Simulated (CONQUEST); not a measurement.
# HfSeS: 7 runs along one coordinate

System: HfSeS (P3m1, 6 atoms in the cell).
Method: Kohn-Sham DFT of a periodic cell, PBE, PseudoDojo NC PBE, no spin polarisation (CONQUEST 1.3).

The 7 runs differ only in the geometry, by an even scaling of the cell at fixed fractional positions. The structure derives from a Materials Project entry.

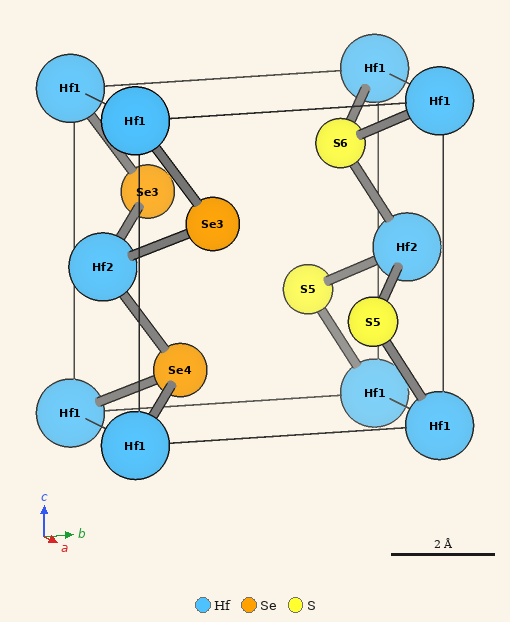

Figure 1. The structure of run 4 (ball-and-stick view of the cell of the calculation, seen slightly off an axis; atoms are numbered from 1 in the order of the input).

## Input of run 4
```
IO.Title HfSeS
IO.Coordinates coords.dat
IO.FractionalAtomicCoords T
IO.Iprint 2
IO.Iprint_init 1
General.NumberOfSpecies 3
General.PseudopotentialType hamann
AtomMove.TypeOfRun static
AtomMove.FullStress T
Grid.PointsAlongX 36
Grid.PointsAlongY 60
Grid.PointsAlongZ 60
DM.SolutionMethod diagon
Diag.MPMesh T
Diag.GammaCentred T
Diag.MPMeshX 7
Diag.MPMeshY 5
Diag.MPMeshZ 4
Diag.kT 0.00183747
minE.SCTolerance 1e-6
SC.MaxIters 100
IO.AtomChargeOutput T
%block ChemicalSpeciesLabel
1 178.490 Hf
2 78.960 Se
3 32.070 S
%endblock
```

Command:
```bash
Conquest
```

Lattice vectors (Å) and fractional positions of run 4:
```
   3.702041    0.000000    0.000000
   0.000000    6.283161    0.000000
   0.000000    0.000000    6.412123
Hf  0.000000  0.988121  0.000000
Hf  0.500000  0.988121  0.500000
Se  0.000000  0.242484  0.666667
Se  0.500000  0.242484  0.166667
S   0.000000  0.769395  0.333333
S   0.500000  0.769395  0.833333
```

Run 2 has the same physical settings and fractional positions; its lattice vectors (Å) are:
```
   3.652007    0.000000    0.000000
   0.000000    6.198243    0.000000
   0.000000    0.000000    6.325462
```

## Results, with one run withheld

| run | volume per atom (Å³) | free energy per atom, from the lowest run given (meV) | pressure (GPa) | gap on the mesh (eV) |
| --- | --- | --- | --- | --- |
| 1 | 23.367 | 47.70 | 8.26 | 0.60 |
| 2 | 23.864 | ? | ? | ? |
| 3 | 24.361 | 11.03 | 3.62 | 0.67 |
| 4 | 24.858 | 2.76 | 1.70 | 0.71 |
| 5 | 25.355 | 0.00 | 0.12 | 0.74 |
| 6 | 25.853 | 2.14 | −1.40 | 0.77 |
| 7 | 26.350 | 8.94 | −2.90 | 0.79 |

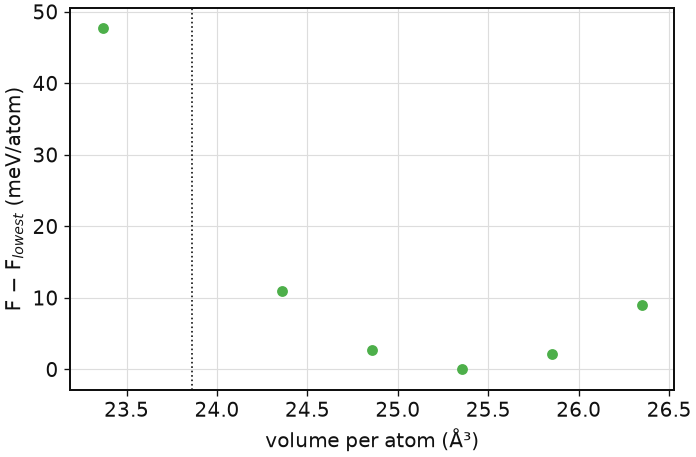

Figure 2. Free energy per atom of the runs given; the dotted line marks run 2.

Fit the runs given and predict run 2.

A cubic polynomial in V^(−2/3) (the Birch–Murnaghan form), fitted to the 6 runs given, misses them by at most 0.08 meV per atom. With x = V^(−2/3) − 0.11699 Å⁻², it reads F = 1.4497 + 2559.9 x + 1.1047e+06 x² + 5.2482e+06 x³ (meV per atom). At run 2 it gives 25.81 meV per atom, and the run itself gives 25.80. The slope of the fit gives a pressure −dF/dV of 5.85 GPa there, and the run prints 5.88 GPa. The fit has its minimum at 25.370 Å³ per atom, where V d²F/dV² gives 81.8 GPa. Cell shape and fractional positions are held, so this is the stiffness under even scaling; the relaxed bulk modulus wasn't computed and can be far lower in a crystal of layers, chains or molecules like this one. The gap on the mesh goes, without turning, from 0.60 eV in run 1 to 0.79 eV in run 7; run 2 has 0.64 eV. These are gaps of this functional on this mesh, which can miss the band edges; they aren't the measured gap.

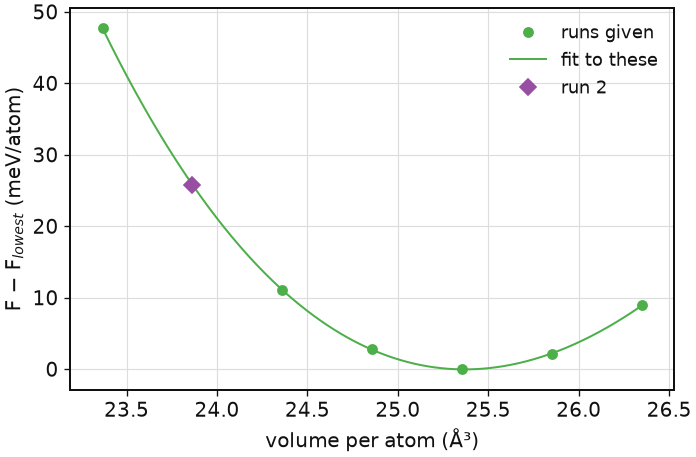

Figure 3. The fit and the withheld run.

## Some lines of the output (run 2)
```
[...]
          DFT Total Energy                 :      -377.602081216995316 Ha
          Free Energy (E-TS)               :      -377.619933110249633 Ha
          DFT Total Energy                 :      -377.617696325995382 Ha
          Free Energy (E-TS)               :      -377.619474923117650 Ha
          DFT Total Energy                 :      -377.619267811465477 Ha
          Free Energy (E-TS)               :      -377.619417712479333 Ha
          DFT Total Energy                 :      -377.619412158419266 Ha
          Free Energy (E-TS)               :      -377.619416904303478 Ha
          DFT Total Energy                 :      -377.619413215670193 Ha
          Free Energy (E-TS)               :      -377.619416686419811 Ha
          DFT Total Energy                 :      -377.619413203480065 Ha
      | Free Energy as E-TS      =      -377.619416686419811 Ha
      |* DFT total energy        =      -377.619413203480065 Ha
    force: Average pressure:      5.87890916 GPa
```

Notes: Spin–orbit coupling is left out, which matters for Hf. With a small basis of atomic orbitals these values can differ much from converged plane-wave results.

Timing: 7 timed runs behind this (PBE equation of state) took 56 to 64 s of wall time each (median 59 s), on one thread of AMD EPYC 9R45 (Zen 5). The hosts were shared with other jobs, which can slow a run.
